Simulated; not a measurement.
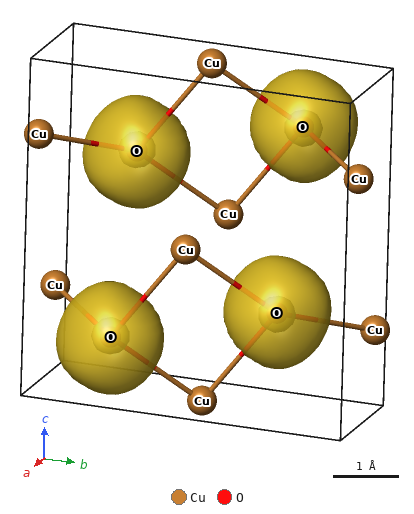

The picture shows: CuO. Isosurface of the electron localisation function at 0.6 (yellow), seen slightly off an axis. Core shells and regions of very low density are left out. Sticks mark near contacts.

Space group C2/c (the run itself found P1); computed pressure about 20 GPa in this cell.

All numbers below come from Kohn-Sham DFT of a periodic cell, PBEsol, built-in PAW.

In a PAW calculation such maps are meaningful between the atoms, not at the nuclei.

```
Cu O
1.0
    -2.33351    1.55861    0.08582
     1.03413    0.00245   -4.87557
    -2.33101   -4.67240    0.08955
Cu O
4 4
Direct
  0.24997 0.99999 0.25000
  0.75003 0.00001 0.75000
  0.00001 0.50000 0.50000
  0.49999 0.50000 0.00000
  0.68812 0.75017 0.31248
  0.18815 0.75019 0.81247
  0.81183 0.24982 0.18753
  0.31189 0.24982 0.68752
```

Describe the localisation domains.

The ELF exceeds this value in four regions wrapped around O (the valence shell of each), counted in one cell of 8 atoms. Any copies at cell faces, edges or corners count once. Profiles from the grid: Cu–O (1.89 Å): the ELF peaks at about 0.85 in the valence shell of O, 0.6 Å from its nucleus, and is about 0.25 at the midpoint: no shared electron pair shows on this line. Cu–O (1.94 Å): the ELF peaks at about 0.80 in the valence shell of O, 0.6 Å from its nucleus, and is about 0.20 at the midpoint; no localised pair shows between them.

The PBEsol cell relaxation behind this (8 atoms in its input) took 4.2 min (wall time) on 4 threads of Arm Neoverse V1, with a peak memory of 0.71 GiB. Launch command: `dft run input.yaml --threads 4 --pin off --max-ram 11264MiB --backend cpu --events-out ev --progress --plain --runs-dir out`. The host was shared with other jobs. The program was a development build.
